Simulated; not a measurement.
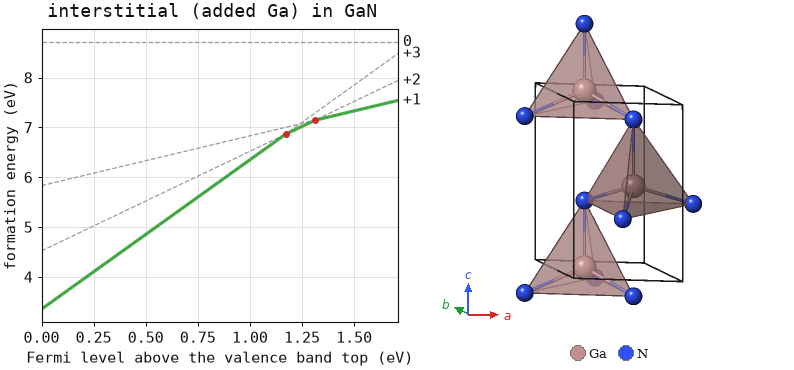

**Figure.** Formation energy of each charge state against the Fermi level for interstitial (added Ga) in GaN. The thick line follows the lowest charge state; the axis spans the host's computed gap. The cell is drawn beside the plot.

The stable charge changes at 1.17 eV (+3/+2) and 1.31 eV (+2/+1) above the valence band top. Of the charges run, the lowest is +3 at the valence band top, +3 at mid-gap and +1 at the conduction band bottom, 1.71 eV higher. With the Fermi level at mid-gap the formation energy is 5.9 eV against the elements' standard states.

Method: charge states of a point defect in a periodic supercell, each relaxed, energies over the elements' standard states with the Fermi level at the host's valence band top, point-charge and potential alignment terms added, no band filling term, levels over that top; plane waves with PAW datasets; energies extrapolated to zero smearing. Level: PBE, allowed.

- host atoms in supercell: 36
- wave cutoff: 420 eV
- k mesh: 2×2×2
- occupations: Gaussian
- smearing width: 0.01 eV
- k shift: (0.5, 0.5, 0.5) (mesh steps)
- start displacement: 0.06 Å
- defect kind: interstitial
- removed element: none
- added element: Ga
- defect place: (0, 0, 0.2083) (fraction of the host cell vector)
- host gap: 1.71 eV
- static dielectric xx yy zz: (10.49, 10.49, 11.69)

Starting cell:
```xyz
4
Lattice="3.2184 0.0000 0.0000 -1.6092 2.7872 0.0000 0.0000 0.0000 5.2432" Properties=species:S:1:pos:R:3 pbc="T T T"
Ga    1.6092    0.9291    2.6169
Ga    0.0000    1.8581    5.2385
N     1.6092    0.9291    4.5925
N     0.0000    1.8581    1.9709
```

Keep in mind: a crossing between the sampled k points may be missed; bands overlap; charged cell in a neutralising background; coarse k mesh; fractional moment from partly filled bands; narrow smearing for a metal; potential alignment in doubt; random start near the defect, other minima possible; small supercell; starting moments lost.

Wall-clock times: PBE single point (36 atoms), 6.8 s; PBE relaxation (4 runs, 37 atoms), 35 s to 2 min each. They ran on 4 threads of Intel Xeon 6975P-C (Granite Rapids). Launch command: `dft run input.yaml --threads 4 --pin off --max-ram 10240MiB --backend cpu --events-out ev --progress --plain --runs-dir out`. Each time covers all that its run computed. The machines were shared with other jobs. The program was a development build.
